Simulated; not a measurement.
**Geometry relaxation of Zn18O17 (charge +1) (part 1 of 4)**

Zn18O17 (defect cell, 35 atoms in the cell, total charge +1), computed with DFT PBEsol, scalar-relativistic, plane waves, PAW, spin-polarised.

The structure derives from a Materials Project entry. It belongs to a series of runs on one base structure; here: V_O, charge +1, atoms relaxed at the host's cell.

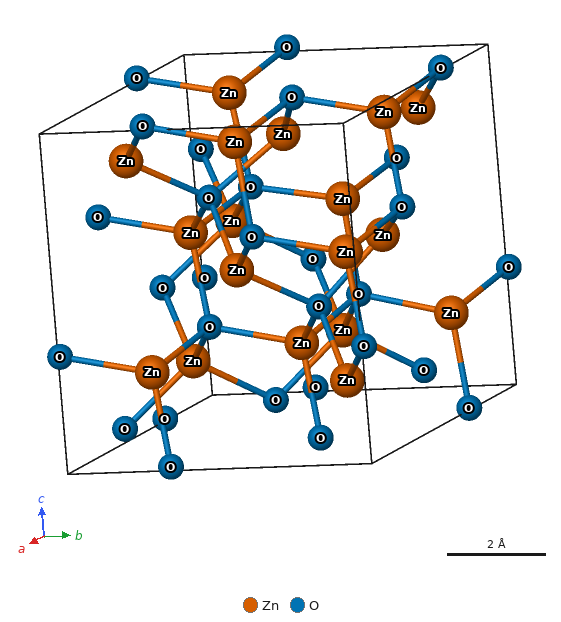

*The starting structure (ball-and-stick view of the cell of the calculation, seen slightly off an axis).*

Near neighbours in the crystal (not all of them lie inside the picture): Zn has 3 O at 1.98 to 2.01 Å; Zn has 4 O at 1.97 to 1.99 Å; O has 4 Zn at 1.97 to 2.01 Å.

Input:
```yaml
crystal:
  lattice:
    - [0.0, 5.5954191282, 5.213936246]
    - [-4.8457751099, -2.7977095641, 5.213936246]
    - [4.8457751098, -2.7977095642, 5.213936246]
  atoms:
    - { symbol: Zn, position: [0.2923578165, 0.6265018402, 0.6255888524], spin: 0.25 }
    - { symbol: Zn, position: [0.6113164521, 0.6108294184, 0.276539081] }
    - { symbol: Zn, position: [0.2777661407, 0.2763698786, 0.9445220398] }
    - { symbol: Zn, position: [0.2777626102, 0.9442681372, 0.2765014514] }
    - { symbol: Zn, position: [0.611233308, 0.2764307767, 0.6110169424] }
    - { symbol: Zn, position: [0.9433729981, 0.6108506523, 0.9445026014] }
    - { symbol: Zn, position: [0.9446985991, 0.2777669247, 0.2779240123] }
    - { symbol: Zn, position: [0.6111325148, 0.9441976137, 0.9443696299] }
    - { symbol: Zn, position: [0.9433231781, 0.9443320019, 0.611015344] }
    - { symbol: Zn, position: [0.2241552999, 0.5571945046, 0.2252323678] }
    - { symbol: Zn, position: [0.5399137356, 0.5722671193, 0.8756659609], spin: 0.25 }
    - { symbol: Zn, position: [0.2241451602, 0.224984258, 0.5574189076] }
    - { symbol: Zn, position: [0.238873196, 0.8725722026, 0.8732484252], spin: 0.25 }
    - { symbol: Zn, position: [0.5546769099, 0.2220061216, 0.2222341564] }
    - { symbol: Zn, position: [0.8919967394, 0.5572117997, 0.5573734792] }
    - { symbol: Zn, position: [0.8889480173, 0.2220737621, 0.8878978041] }
    - { symbol: Zn, position: [0.542547893, 0.871302702, 0.5705169754], spin: 0.25 }
    - { symbol: Zn, position: [0.8890676247, 0.8877530611, 0.2221432883] }
    - { symbol: O, position: [0.7339944777, 0.73847468, 0.4081878104] }
    - { symbol: O, position: [0.4053964573, 0.4079792419, 0.067228145] }
    - { symbol: O, position: [0.405336697, 0.0670173616, 0.4081793876] }
    - { symbol: O, position: [0.7339312884, 0.4080552955, 0.7386246298] }
    - { symbol: O, position: [0.075025989, 0.7384798012, 0.0671771667] }
    - { symbol: O, position: [0.0711642022, 0.4042031172, 0.4044117844] }
    - { symbol: O, position: [0.7369328642, 0.070000206, 0.0701644422] }
    - { symbol: O, position: [0.0749347101, 0.0670255215, 0.7386570845] }
    - { symbol: O, position: [0.3490577323, 0.682052864, 0.3570521208] }
    - { symbol: O, position: [0.6781277256, 0.6798117642, 0.0113159525] }
    - { symbol: O, position: [0.3490045261, 0.3568570833, 0.6822699066] }
    - { symbol: O, position: [0.346740074, 0.0111495433, 0.0112958686] }
    - { symbol: O, position: [0.6817302156, 0.3481464492, 0.3483446256] }
    - { symbol: O, position: [0.0237840531, 0.6820936405, 0.6822493039] }
    - { symbol: O, position: [0.015091417, 0.3481743124, 0.0149638311] }
    - { symbol: O, position: [0.6780724193, 0.0111797541, 0.6799766221] }
    - { symbol: O, position: [0.0151096522, 0.014809943, 0.3483425432] }
  host:
    lattice:
      - [3.2305167399, 0.0, 0.0]
      - [-1.6152583699, 2.7977095641, 0.0]
      - [0.0, 0.0, 5.213936246]
    atoms:
      - { symbol: Zn, position: [0.6666666667, 0.3333333333, 0.5006385768] }
      - { symbol: Zn, position: [0.3333333333, 0.6666666667, 0.0006385768] }
      - { symbol: O, position: [0.6666666667, 0.3333333333, 0.8796714232] }
      - { symbol: O, position: [0.3333333333, 0.6666666667, 0.3796714232] }
total_charge: 1
basis:
  ecutwfc: 420
  xc_grid: 2
kpoints:
  mp_grid: { grid: [2, 2, 2], shift: [0.5, 0.5, 0.5] }
hamiltonian:
  xc: pbesol
scf:
  occupations: { method: gaussian, width: 0.02 }
  lower_state_search: "off"
output:
  forces: true
  stress: false
  eigenvalues: true
  populations: true
  charged_corrections:
    defect_position: [0.40433492, 0.73766825, 0.73766825]
    epsilon: [[10.1303, 0.0, 0.0], [0.0, 10.1303, 0.0], [0.0, 0.0, 10.993]]
  write_density: true
  write_potential: true
  elf: true
  volumetric_format: npy
magnetization:
  spin_polarized: true
relax:
  adjacent_minimum: "off"
  f_tol: 0.03
  max_steps: 40
```

Hardware: 8 threads of Arm Neoverse V1, 24 GiB of memory available, shared host.

Command:
```bash
dft run input.yaml --threads 8 --pin off --max-ram 16384MiB --backend cpu --events-out ev --progress --plain --runs-dir out
```

What the program printed:
```
Engine: dft, aarch64-unknown-linux-gnu
Pseudopotentials: kind: paw
Pseudopotential: Zn, paw, valence charge 12, recommended cutoff 420 eV (normal), Zn.paw
Pseudopotential: O, paw, valence charge 6, recommended cutoff 420 eV (normal), O.paw
Functional definition: PBEsol
  exchange = pbesol_x
  correlation = pbesol_c
Crystal: 35 atoms, lattice volume = 424.114 Å³
Basis set: ecut = 420 eV, 8291 PW (Γ), exchange–correlation on 108×108×108 points (8 copies of the dense FFT grid, shifted against one another)
Bands: 194, of which v1, the nominal top of the filled ones, is band 159 counted from 1 (158 counted from 0)
Symmetry: 1 space group operations
Space group: P1 (ITA 1), of the structure as read, at distance tolerance 7.5e-5 Å
Magnetic group: BNS 1.1 (UNI 1), of the structure as read, at distance tolerance 7.5e-5 Å
k-points: 4 of 8 (time reversal used)
Non-local potential: Zn, projectors of the file, l = 0: 2, l = 1: 2, l = 2: 3, l = 3: 1
Non-local potential: O, projectors of the file, l = 0: 2, l = 1: 2, l = 2: 1
PAW form: soft (Blöchl's): semilocal exchange-correlation on the pseudo side does not see the compensation charge
PAW frozen core: Zn, regenerated for the run's functional, and the local potential with it (the file was generated under x = pbe(κ = 0.804, μ = 0.2195149727645171), c = pbe(β = 0.06672455060314922))
PAW frozen core: O, regenerated for the run's functional, and the local potential with it (the file was generated under x = pbe(κ = 0.804, μ = 0.2195149727645171), c = pbe(β = 0.06672455060314922))
PAW one-centre angular grid: Zn, 590 points (default); XC on 64 Gauss nodes
PAW one-centre angular grid: O, 110 points (default); XC on 64 Gauss nodes
Initial density: superposition of atomic densities (chi_scale 0.1, normalization cell, long waves kept (reshape's long-wave potential 0.41 eV rms))
Starting moments: Σ|m| = 1 μB on 4 of 35 sites
Initial wavefunctions: pseudopotential atomic-orbital guess
Functional: x = pbesol(κ = 0.804, μ = 0.12345679012345678), c = pbesol(β = 0.046)
SCF iter   1: F=—  HF=-68613.759570 eV  |F-HF|=—  |Δ(HF+E_count)|=         —  Δρ=6.02e-2 (↑5.15e-2 ↓6.02e-2)  dr2=3.07e1  dr2_m=4.86e-1  M=0.012 μB ∫|m|=0.063 μB  β_m=0.30  ethr=3.10e-3  ⟨swp⟩=6.0  Hψ=5691  notcnv=0  defer=1
preconditioner: auto → Resta (q_TF=auto, 2.599 Å⁻¹)  ε∞=6.5  [insulator: Δε(μ)=0.050 eV  Ē_g=13.677 eV  σ=0.020 eV  W_gap=0.92  n_scr=130 (ndim 8)  ℏωp=32.1 eV  f_vac=0.000  D(μ)=7.22/eV (n_scr^D=32)  ε∞_Penn≈6.5]
spin=Collinear: Resta preconditioning applied to the charge; magnetization (m = ρ↑ − ρ↓) channel mixes plain (no charge-response kernel on spin).
SCF iter   2: F=—  HF=-68606.290344 eV  |F-HF|=—  |Δ(HF+E_count)|=    7.47e0  Δρ=3.15e-2 (↑2.65e-2 ↓3.15e-2)  dr2=8.42e0  dr2_m=2.25e-1  M=0.412 μB ∫|m|=0.413 μB  β_m=0.30  ethr=3.10e-3  ⟨swp⟩=2.0  Hψ=2960  notcnv=0  defer=248
SCF iter   3: F=—  HF=-68603.751279 eV  |F-HF|=—  |Δ(HF+E_count)|=    2.54e0  Δρ=1.08e-2 (↑9.37e-3 ↓1.08e-2)  dr2=1.44e0  dr2_m=1.13e-1  M=0.699 μB ∫|m|=0.700 μB  β_m=0.30  ethr=2.66e-3  ⟨swp⟩=2.6  Hψ=2747  notcnv=0  defer=248
SCF iter   4: F=—  HF=-68603.190957 eV  |F-HF|=—  |Δ(HF+E_count)|=   5.60e-1  Δρ=5.72e-3 (↑5.72e-3 ↓5.60e-3)  dr2=3.61e-1  dr2_m=5.75e-2  M=0.504 μB ∫|m|=0.510 μB  β_m=0.30  ethr=4.53e-4  ⟨swp⟩=3.0  Hψ=2469  notcnv=0  defer=248
SCF iter   5: F=—  HF=-68603.217996 eV  |F-HF|=—  |Δ(HF+E_count)|=   2.70e-2  Δρ=4.90e-3 (↑4.90e-3 ↓3.47e-3)  dr2=7.66e-2  dr2_m=2.94e-2  M=0.506 μB ∫|m|=0.516 μB  β_m=0.30  ethr=1.14e-4  ⟨swp⟩=2.5  Hψ=2732  notcnv=0  defer=248
SCF iter   6: F=—  HF=-68603.259654 eV  |F-HF|=—  |Δ(HF+E_count)|=   4.17e-2  Δρ=2.40e-3 (↑2.40e-3 ↓1.91e-3)  dr2=9.43e-3  dr2_m=1.51e-2  M=0.526 μB ∫|m|=0.539 μB  β_m=0.30  ethr=2.42e-5  ⟨swp⟩=2.5  Hψ=2513  notcnv=0  defer=248
SCF iter   7: F=—  HF=-68603.252974 eV  |F-HF|=—  |Δ(HF+E_count)|=   6.68e-3  Δρ=1.73e-3 (↑1.35e-3 ↓1.73e-3)  dr2=2.06e-3  dr2_m=7.92e-3  M=0.549 μB ∫|m|=0.564 μB  β_m=0.30  ethr=2.97e-6  ⟨swp⟩=2.5  Hψ=2486  notcnv=0  defer=248
Mixer restart at iter 7: flushing history
spin-set hold released at iteration 7 (site moments contracting): the magnetisation degrees of freedom join the quasi-Newton model from the next iteration; the mixer history was flushed
SCF iter   8: F=—  HF=-68603.258179 eV  |F-HF|=—  |Δ(HF+E_count)|=   5.21e-3  Δρ=1.32e-3 (↑1.00e-3 ↓1.32e-3)  dr2=1.51e-3  dr2_m=4.27e-3  M=0.582 μB ∫|m|=0.598 μB  β_m=0.65  ethr=6.51e-7  ⟨swp⟩=2.0  Hψ=2244  notcnv=0  defer=248
SCF iter   9: F=—  HF=-68603.266972 eV  |F-HF|=—  |Δ(HF+E_count)|=   8.79e-3  Δρ=7.70e-4 (↑7.70e-4 ↓7.57e-4)  dr2=5.95e-4  dr2_m=2.11e-3  M=0.836 μB ∫|m|=0.860 μB  β_m=0.82  ethr=4.75e-7  ⟨swp⟩=2.0  Hψ=2608  notcnv=0  defer=248
SCF iter  10: F=—  HF=-68603.270203 eV  |F-HF|=—  |Δ(HF+E_count)|=   3.23e-3  Δρ=6.99e-4 (↑6.99e-4 ↓6.54e-4)  dr2=4.32e-4  dr2_m=1.63e-3  M=0.971 μB ∫|m|=1.003 μB  β_m=0.91  ethr=1.88e-7  ⟨swp⟩=2.0  Hψ=2592  notcnv=0  defer=248
SCF iter  11: F=—  HF=-68603.272480 eV  |F-HF|=—  |Δ(HF+E_count)|=   2.28e-3  Δρ=3.39e-4 (↑3.35e-4 ↓3.39e-4)  dr2=4.48e-4  dr2_m=3.03e-4  M=0.999 μB ∫|m|=1.045 μB  β_m=0.96  ethr=1.36e-7  ⟨swp⟩=2.0  Hψ=2592  notcnv=0  defer=248
SCF iter  12: F=—  HF=-68603.272428 eV  |F-HF|=—  |Δ(HF+E_count)|=   5.13e-5  Δρ=3.32e-4 (↑3.32e-4 ↓2.69e-4)  dr2=1.80e-4  dr2_m=3.01e-4  M=1.000 μB ∫|m|=1.068 μB  β_m=0.83  ethr=1.36e-7  ⟨swp⟩=2.0  Hψ=2608  notcnv=0  defer=248
SCF iter  13: F=—  HF=-68603.272679 eV  |F-HF|=—  |Δ(HF+E_count)|=   2.51e-4  Δρ=8.01e-5 (↑7.69e-5 ↓8.01e-5)  dr2=2.07e-5  dr2_m=1.99e-5  M=1.000 μB ∫|m|=1.061 μB  β_m=0.87  ethr=5.69e-8  ⟨swp⟩=2.1  Hψ=2637  notcnv=0  defer=248
iter 14 did not close the SCF: its close was put off for a magnetic moment that had not settled (scf_convergence_deferred on its scf_iter line)
SCF iter  14: F=-68603.272690 eV  HF=-68603.272678 eV  |F-HF|=1.11e-5  |Δ(HF+E_count)|=   7.55e-7  Δρ=7.33e-5 (↑7.27e-5 ↓7.33e-5)  dr2=6.47e-6  dr2_m=1.92e-5  M=1.000 μB ∫|m|=1.057 μB  β_m=0.77  ethr=6.53e-9  ⟨swp⟩=17.1  Hψ=17985  notcnv=0
iter 15 did not close the SCF: its close was put off for a magnetic moment that had not settled (scf_convergence_deferred on its scf_iter line)
SCF iter  15: F=-68603.272695 eV  HF=-68603.272689 eV  |F-HF|=5.59e-6  |Δ(HF+E_count)|=   1.07e-5  Δρ=4.98e-5 (↑4.43e-5 ↓4.98e-5)  dr2=2.04e-6  dr2_m=8.05e-6  M=1.000 μB ∫|m|=1.058 μB  β_m=0.76  ethr=2.04e-9  ⟨swp⟩=7.8  Hψ=11238  notcnv=0
iter 16 did not close the SCF: its close was put off for a magnetic moment that had not settled (scf_convergence_deferred on its scf_iter line)
SCF iter  16: F=-68603.272697 eV  HF=-68603.272696 eV  |F-HF|=7.61e-7  |Δ(HF+E_count)|=   7.06e-6  Δρ=2.03e-5 (↑2.03e-5 ↓1.90e-5)  dr2=5.31e-7  dr2_m=1.38e-6  M=1.000 μB ∫|m|=1.059 μB  β_m=0.79  ethr=6.44e-10  ⟨swp⟩=7.0  Hψ=11170  notcnv=0
SCF iter  17: F=-68603.272698 eV  HF=-68603.272698 eV  |F-HF|=1.14e-8  |Δ(HF+E_count)|=   1.37e-6  Δρ=1.32e-6 (↑1.05e-6 ↓1.32e-6)  dr2=1.83e-8  dr2_m=6.93e-10  M=1.000 μB ∫|m|=1.060 μB  ethr=1.68e-10  ⟨swp⟩=6.2  Hψ=10384  notcnv=0
SCF 1 converged in 17 iterations: F = -68603.272698 eV  dr2 = 1.83e-8
  greatest PAW one-centre occupation: 0.987 electrons in one spin orbital (limit 2), on the Zn atom at site 16 (counted from 0), in its partial waves of l = 2
relax step   1: F+E_penalty+E_count = -68603.27269764 eV  Δ(F+E_penalty+E_count) = +0.000e0 eV  max|allowed force component| = 9.580e-1 eV/Å  Δτ_max = 0.0000 Å  (17 SCF iters, dr2 threshold 2.25e-5 eV, accepted)
Initial density: handed on by an earlier stage of this run
Starting moments: Σ|m| = 1 μB on 4 of 35 sites; this step starts from the density that it was given
Initial wavefunctions: those handed on with the density
iter 1 solved again at ethr=6.60e-5 eV; its pass at ethr=3.10e-3 eV (dr2=2.09e-1 eV) is discarded
SCF iter   1: F=—  HF=-68603.560108 eV  |F-HF|=—  |Δ(HF+E_count)|=         —  Δρ=5.84e-3 (↑2.58e-3 ↓5.84e-3)  dr2=2.07e-1  dr2_m=2.23e-2  M=0.999 μB ∫|m|=1.058 μB  β_m=0.30  ethr=6.60e-5  ⟨swp⟩=1.0  Hψ=4520  notcnv=0  defer=243
preconditioner: auto → Resta (q_TF=auto, 2.599 Å⁻¹)  ε∞=7.8  [insulator: Δε(μ)=0.086 eV  Ē_g=12.345 eV  σ=0.020 eV  W_gap=1.00  n_scr=130 (ndim 8)  ℏωp=32.1 eV  f_vac=0.027  D(μ)=0.23/eV (n_scr^D=0)  ε∞_Penn≈7.8]
spin=Collinear: Resta preconditioning applied to the charge; magnetization (m = ρ↑ − ρ↓) channel mixes plain (no charge-response kernel on spin).
SCF iter   2: F=—  HF=-68603.521645 eV  |F-HF|=—  |Δ(HF+E_count)|=   3.85e-2  Δρ=3.91e-3 (↑1.62e-3 ↓3.91e-3)  dr2=9.55e-2  dr2_m=1.10e-2  M=1.000 μB ∫|m|=1.058 μB  β_m=0.55  ethr=6.52e-5  ⟨swp⟩=2.0  Hψ=1348  notcnv=0  defer=243
SCF iter   3: F=—  HF=-68603.493219 eV  |F-HF|=—  |Δ(HF+E_count)|=   2.84e-2  Δρ=6.56e-4 (↑4.52e-4 ↓6.56e-4)  dr2=3.95e-3  dr2_m=2.58e-4  M=1.000 μB ∫|m|=1.056 μB  β_m=0.51  ethr=3.01e-5  ⟨swp⟩=2.9  Hψ=2489  notcnv=0  defer=243
SCF iter   4: F=—  HF=-68603.491523 eV  |F-HF|=—  |Δ(HF+E_count)|=   1.70e-3  Δρ=2.25e-4 (↑2.25e-4 ↓1.69e-4)  dr2=5.51e-4  dr2_m=1.03e-5  M=1.000 μB ∫|m|=1.056 μB  β_m=0.68  ethr=1.25e-6  ⟨swp⟩=2.0  Hψ=2576  notcnv=0  defer=243
SCF iter   5: F=—  HF=-68603.491774 eV  |F-HF|=—  |Δ(HF+E_count)|=   2.51e-4  Δρ=1.18e-4 (↑1.18e-4 ↓1.08e-4)  dr2=1.86e-4  dr2_m=1.16e-6  M=1.000 μB ∫|m|=1.055 μB  β_m=0.65  ethr=1.74e-7  ⟨swp⟩=2.0  Hψ=2538  notcnv=0  defer=243
SCF iter   6: F=-68603.491722 eV  HF=-68603.491732 eV  |F-HF|=9.47e-6  |Δ(HF+E_count)|=   4.22e-5  Δρ=2.34e-5 (↑2.02e-5 ↓2.34e-5)  dr2=1.91e-5  dr2_m=6.56e-8  M=1.000 μB ∫|m|=1.055 μB  ethr=1.81e-8  ⟨swp⟩=13.9  Hψ=13490  notcnv=0
SCF 2 converged in 6 iterations: F = -68603.491722 eV  dr2 = 1.91e-5
  greatest PAW one-centre occupation: 0.988 electrons in one spin orbital (limit 2), on the Zn atom at site 16 (counted from 0), in its partial waves of l = 2
relax step   2: F+E_penalty+E_count = -68603.49172237 eV  Δ(F+E_penalty+E_count) = -2.190e-1 eV  max|allowed force component| = 6.940e-1 eV/Å  Δτ_max = 0.0733 Å  (6 SCF iters, dr2 threshold 5.74e-5 eV, accepted)
iter 1 solved again at ethr=3.75e-4 eV; its pass at ethr=3.10e-3 eV (dr2=1.19e0 eV) is discarded
SCF iter   1: F=—  HF=-68604.166611 eV  |F-HF|=—  |Δ(HF+E_count)|=         —  Δρ=1.53e-2 (↑6.07e-3 ↓1.53e-2)  dr2=1.19e0  dr2_m=1.50e-1  M=0.989 μB ∫|m|=1.013 μB  β_m=0.30  ethr=3.75e-4  ⟨swp⟩=1.0  Hψ=6643  notcnv=0  defer=237
preconditioner: auto → Resta (q_TF=auto, 2.599 Å⁻¹)  ε∞=7.7  [insulator: Δε(μ)=0.063 eV  Ē_g=12.438 eV  σ=0.020 eV  W_gap=0.97  n_scr=130 (ndim 8)  ℏωp=32.1 eV  f_vac=0.027  D(μ)=1.99/eV (n_scr^D=6)  ε∞_Penn≈7.7]
spin=Collinear: Resta preconditioning applied to the charge; magnetization (m = ρ↑ − ρ↓) channel mixes plain (no charge-response kernel on spin).
SCF iter   2: F=—  HF=-68603.922749 eV  |F-HF|=—  |Δ(HF+E_count)|=   2.44e-1  Δρ=1.01e-2 (↑3.71e-3 ↓1.01e-2)  dr2=5.16e-1  dr2_m=7.39e-2  M=0.998 μB ∫|m|=1.025 μB  β_m=0.53  ethr=3.74e-4  ⟨swp⟩=2.0  Hψ=2092  notcnv=0  defer=237
SCF iter   3: F=—  HF=-68603.756332 eV  |F-HF|=—  |Δ(HF+E_count)|=   1.66e-1  Δρ=2.10e-3 (↑1.08e-3 ↓2.10e-3)  dr2=3.00e-2  dr2_m=2.99e-3  M=1.000 μB ∫|m|=1.033 μB  β_m=0.50  ethr=1.63e-4  ⟨swp⟩=2.5  Hψ=2504  notcnv=0  defer=237
SCF iter   4: F=—  HF=-68603.748511 eV  |F-HF|=—  |Δ(HF+E_count)|=   7.82e-3  Δρ=5.17e-4 (↑5.17e-4 ↓4.18e-4)  dr2=3.12e-3  dr2_m=8.42e-5  M=1.000 μB ∫|m|=1.035 μB  β_m=0.70  ethr=9.45e-6  ⟨swp⟩=2.0  Hψ=2851  notcnv=0  defer=237
SCF iter   5: F=—  HF=-68603.750543 eV  |F-HF|=—  |Δ(HF+E_count)|=   2.03e-3  Δρ=2.99e-4 (↑2.99e-4 ↓2.74e-4)  dr2=1.17e-3  dr2_m=7.95e-6  M=1.000 μB ∫|m|=1.035 μB  β_m=0.67  ethr=9.83e-7  ⟨swp⟩=2.0  Hψ=2776  notcnv=0  defer=237
SCF iter   6: F=—  HF=-68603.750320 eV  |F-HF|=—  |Δ(HF+E_count)|=   2.23e-4  Δρ=6.69e-5 (↑5.08e-5 ↓6.69e-5)  dr2=1.13e-4  dr2_m=9.79e-7  M=1.000 μB ∫|m|=1.036 μB  β_m=0.80  ethr=3.69e-7  ⟨swp⟩=2.0  Hψ=2569  notcnv=0  defer=237
SCF iter   7: F=—  HF=-68603.750341 eV  |F-HF|=—  |Δ(HF+E_count)|=   2.11e-5  Δρ=5.39e-5 (↑4.94e-5 ↓5.39e-5)  dr2=4.81e-5  dr2_m=1.61e-7  M=1.000 μB ∫|m|=1.036 μB  β_m=0.75  ethr=3.55e-8  ⟨swp⟩=2.0  Hψ=2521  notcnv=0  defer=237
iter 8 did not close the SCF: its close was put off for a magnetic moment that had not settled (scf_convergence_deferred on its scf_iter line)
SCF iter   8: F=-68603.750335 eV  HF=-68603.750337 eV  |F-HF|=2.00e-6  |Δ(HF+E_count)|=   4.27e-6  Δρ=1.73e-5 (↑1.53e-5 ↓1.73e-5)  dr2=3.96e-6  dr2_m=1.12e-7  M=1.000 μB ∫|m|=1.036 μB  β_m=0.78  ethr=9.49e-9  ⟨swp⟩=15.5  Hψ=15950  notcnv=0
SCF iter   9: F=-68603.750336 eV  HF=-68603.750337 eV  |F-HF|=3.74e-7  |Δ(HF+E_count)|=   2.00e-7  Δρ=5.33e-6 (↑5.04e-6 ↓5.33e-6)  dr2=4.01e-7  dr2_m=4.64e-9  M=1.000 μB ∫|m|=1.036 μB  ethr=1.25e-9  ⟨swp⟩=7.8  Hψ=11157  notcnv=0
SCF 3 converged in 9 iterations: F = -68603.750336 eV  dr2 = 4.01e-7
relax step   3: F+E_penalty+E_count = -68603.75033641 eV  Δ(F+E_penalty+E_count) = -2.586e-1 eV  max|allowed force component| = 5.055e-2 eV/Å  Δτ_max = 0.2000 Å  (9 SCF iters, dr2 threshold 3.01e-5 eV, accepted)
```

Cost: the PBEsol relaxation behind this (35 atoms in its input) took 2.5 min (wall time) on 8 threads of Arm Neoverse V1. The machine was shared with other jobs. The program was a development build.
